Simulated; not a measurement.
# Calculations on AlNi

## 1. Relaxation

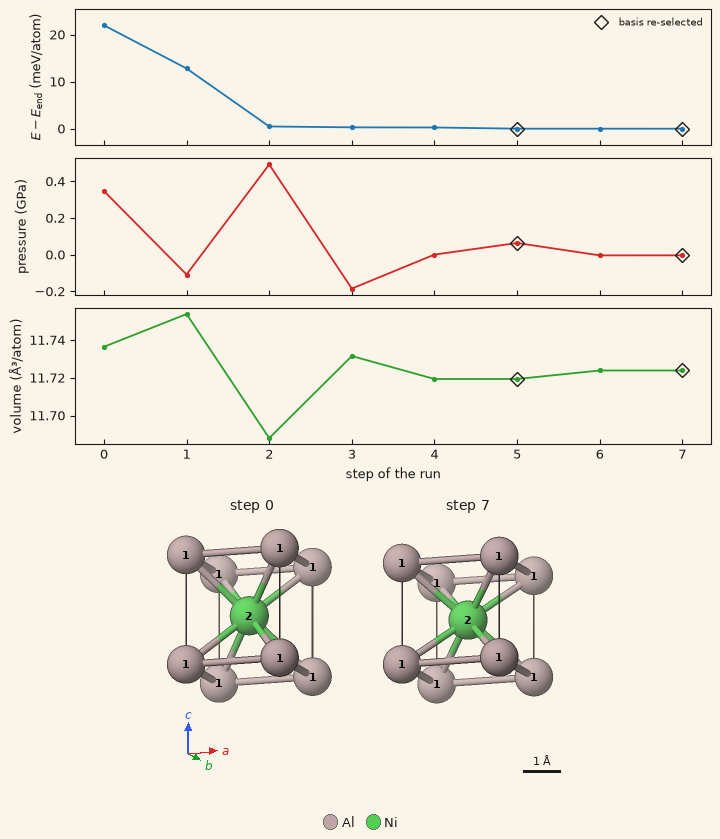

First and last geometry of a relaxation of a crystal of AlNi (set up in Cmmm), with the history of the run. Style: ball-and-stick. Shown: the cell of the calculation, from a free direction.

Computed with DFT PBEsol, scalar-relativistic, plane waves, PAW.

Input file:
```yaml
crystal:
  lattice:
    - [1.938694, -1.95319015, 0.0]
    - [1.938694, 1.95319015, 0.0]
    - [0.0, 0.0, 3.0994300413]
  atoms:
    - { symbol: Al, position: [0.0, 0.0, 0.0] }
    - { symbol: Ni, position: [0.5, 0.5, 0.5] }
basis:
  ecutwfc: 420
kpoints:
  mp_grid: { grid: [16, 16, 14] }
hamiltonian:
  xc: pbesol
scf:
  occupations: { method: gaussian, width: 0.1 }
output:
  forces: true
  stress: true
  eigenvalues: true
relax:
  adjacent_minimum: "off"
  f_tol: 0.005
  max_steps: 80
  cell: { stress_tol: 0.05 }
```

Question: Read the history and describe the run.

Answer: It converged. The atoms keep their places relative to the cell (all moves are under 0.005 Å). Cell: a = b 2.752 → 2.859 Å (+3.9 %), c 3.099 → 2.869 Å (−7.4 %), γ 90.4° → 90.0°. Volume −0.1 %. Some distances before and after: Al1–Al1 2.752 → 2.859 Å, Ni2–Ni2 2.752 → 2.859 Å, Al1–Ni2 2.493 → 2.479 Å. The space group (tolerance 0.01 Å) goes from Cmmm (No. 65) to P4/mmm (No. 123). After 5 accepted moves (7 points after the start) the energy has fallen by 22.0 meV per atom. All forces vanish by symmetry, so only the cell relaxes. The pressure goes from 0.35 to 0.00 GPa. At 2 points the geometry stayed and the basis and grid were re-selected for the new cell (energy shift of 0.3 meV per atom at most each time).

| step | E − E(0), meV/atom | pressure, GPa | volume, Å³/atom | note |
| --- | --- | --- | --- | --- |
| 0 | 0.00 | 0.35 | 11.736 |  |
| 1 | -9.18 | -0.11 | 11.754 |  |
| 2 | -21.50 | 0.49 | 11.688 |  |
| 3 | -21.69 | -0.18 | 11.732 |  |
| 4 | -21.72 | 0.00 | 11.719 |  |
| 5 | -21.97 | 0.06 | 11.719 | same geometry, new basis |
| 6 | -21.98 | 0.00 | 11.724 |  |
| 7 | -21.98 | 0.00 | 11.724 | same geometry, new basis |

## 2. A change

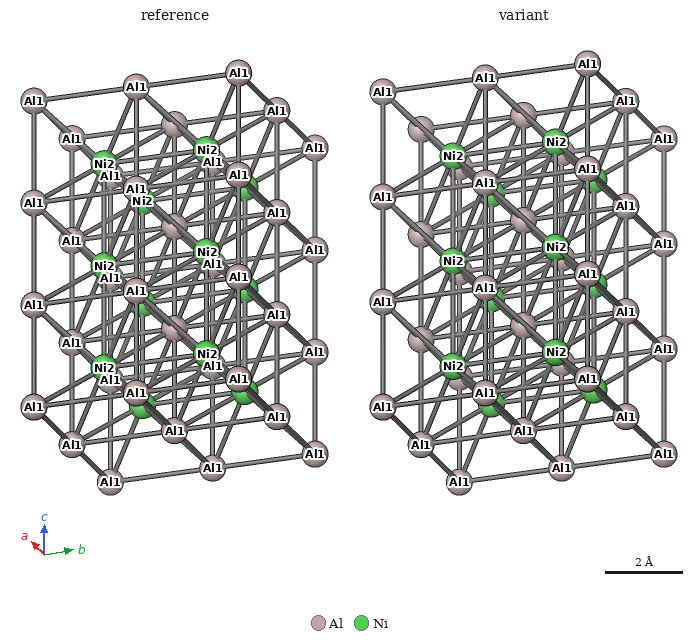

Left: a crystal of AlNi (set up in P4/mmm). Right: the same structure after one change, at the same scale. A ball-and-stick model of the cell of the calculation, repeated 2 × 2 × 3 with one cell outlined, seen from a free direction.

Theory: DFT PBEsol, scalar-relativistic, plane waves, PAW. (plane-wave cutoff 420 eV; k-point mesh 14 × 14 × 14; occupations gaussian; smearing width 0.1 eV; no spin polarisation)

Q: What distinguishes the right structure from the left one?

A: Strain along c alone, +3.0 %, is applied. Symmetry leaves the atoms no freedom, so this is a single point.

Q: And its effect?

A: Some distances before and after: Al–Al 2.862 → 2.859 to 2.955 Å, Ni–Ni 2.862 → 2.859 to 2.955 Å, Al–Ni 2.479 → 2.504 Å. The space group, which depends on the tolerance, stays P4/mmm (No. 123). Energy change: +7.1 meV per atom. The pressure goes from 0.0 to −4.7 GPa. The principal stresses (compression positive) are −6.2 GPa along c and −4.0 GPa across it. All forces vanish by symmetry.

## 3. Series

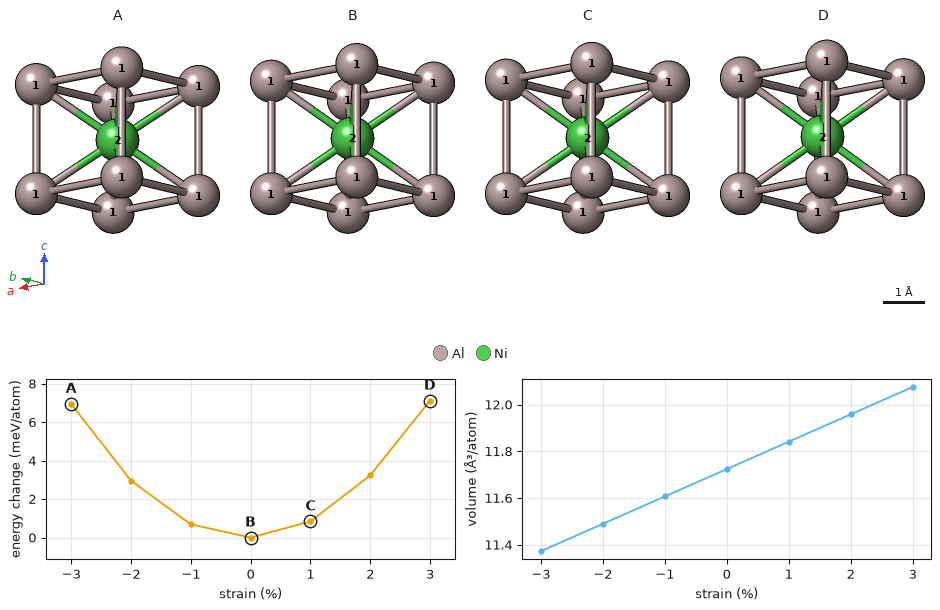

Members of a series of calculations on solid AlNi (set up in P4/mmm), marked on the first curve. Style: ball-and-stick. Shown: the cell of the calculation, from a free direction.

Level of theory: DFT PBEsol, scalar-relativistic, plane waves, PAW. Set-up: plane-wave cutoff 420 eV; k-point mesh 14 × 14 × 14; occupations gaussian; smearing width 0.1 eV; no spin polarisation.

Describe the series.

Answer. Strain along c alone, the other axes held, atoms relaxed. A (strain −3.0 %): energy change 6.9 meV/atom, volume 11.37 Å³ per atom. B (strain 0.0 %): energy change 0.0 meV/atom, volume 11.72 Å³ per atom. C (strain 1.0 %): energy change 0.8 meV/atom, volume 11.84 Å³ per atom. D (strain 3.0 %): energy change 7.1 meV/atom, volume 12.08 Å³ per atom. The rest compares A with D. The drawn cell changes as follows: a = b unchanged at 2.859 Å, c 2.783 → 2.955 Å (+6.2 %); the volume changes by +6.2 %. Some distances before and after: Al–Al 2.783 → 2.955 Å, Ni–Ni 2.783 → 2.955 Å, Al–Ni 2.454 → 2.504 Å.

Wall-clock times with 2 atoms in the input, where recorded: PBEsol single point (7 runs), 3.8 to 8.3 s each on one thread (processor not recorded); PBEsol cell relaxation, 1.9 min on one thread of Intel Xeon Platinum 8259CL (Skylake/Cascade Lake). Launch command of the longest: `dft run input.yaml --threads 1 --pin off --max-ram 2560MiB --backend cpu --events-out ev --progress --plain --runs-dir out`. The times give a sense of scale, and aren't a controlled comparison. Some hosts were shared, and the program was a development build.
